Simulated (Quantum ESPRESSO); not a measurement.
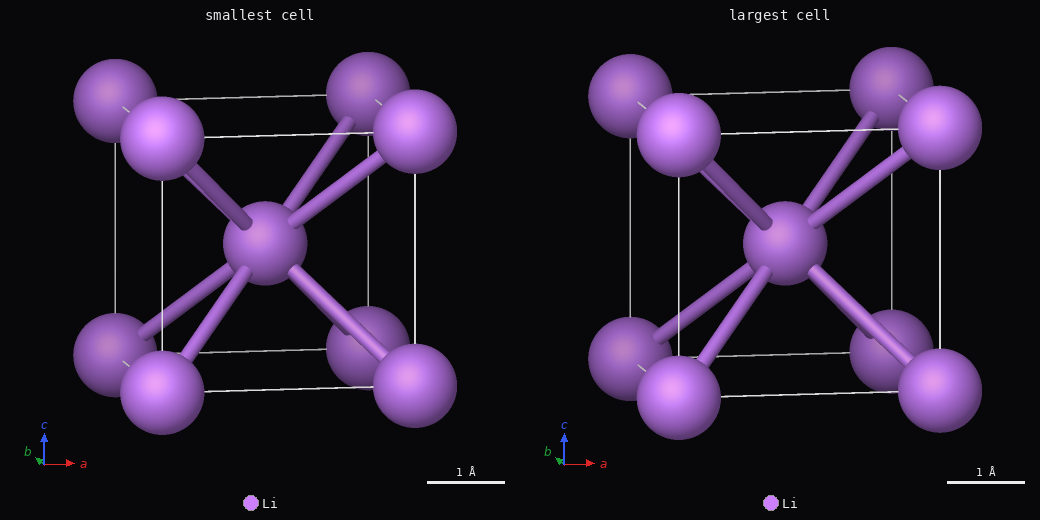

Li, body-centred cubic (W type), space group Im-3m (No. 229), relaxed (cell and atoms, zero pressure) with seven functionals; the smallest and the largest of the relaxed conventional cells are drawn to one scale (sticks follow a distance rule). The start was a measured structure from the Crystallography Open Database.

Alike in all runs: Quantum ESPRESSO 7.5; potentials SG15 PBE 1.2; cutoff 952 eV; k mesh 11 × 11 × 11 on the run's cell of 1 atom; occupations fermi-dirac, width 0.05 eV; no spin polarisation; no spin-orbit coupling. All runs are metallic.

| level | volume (Å³/atom) | a (Å) |
| --- | --- | --- |
| LDA | 19.11 | 3.369 |
| PBE | 20.24 | 3.434 |
| AM05 | 20.76 | 3.463 |
| BLYP | 20.06 | 3.424 |
| RPBE | 20.91 | 3.471 |
| revPBE | ? | ? |
| PBEsol | 20.30 | 3.437 |

### Fill in the row of revPBE.

Volume 21.10 Å³/atom; a 3.482 Å. That is the largest volume of all.

### Order the levels by the relaxed volume, smallest first.

LDA (19.11 Å³/atom), BLYP (20.06 Å³/atom), PBE (20.24 Å³/atom), PBEsol (20.30 Å³/atom), AM05 (20.76 Å³/atom), RPBE (20.91 Å³/atom), revPBE (21.10 Å³/atom). Rows within a few tenths of a per cent can't be told apart.

### The deposited cell has 21.61 Å³/atom. Which level comes closest?

revPBE, off by −2.3 %; the range runs from −11.5 to −2.3 %. The runs are static, without thermal expansion or zero-point motion.

Caveat: the relaxed volumes lie -12 to -2 % from the starting cell; rows whose functional differs from that of their potentials carry a shift in pressure and volume, which can reorder them.

Wall time of the runs: revPBE cell relaxation, 21 s; RPBE cell relaxation, 22 s; AM05 cell relaxation, 23 s; PBE cell relaxation, 24 s; PBEsol cell relaxation, 24 s; LDA cell relaxation, 27 s; BLYP cell relaxation, 27 s. They ran on one thread of Arm Neoverse V1. Launch command: `OMP_NUM_THREADS=1 pw.x -in pw.in > pw.out`. This isn't a like-for-like benchmark. The hosts were shared with other jobs.
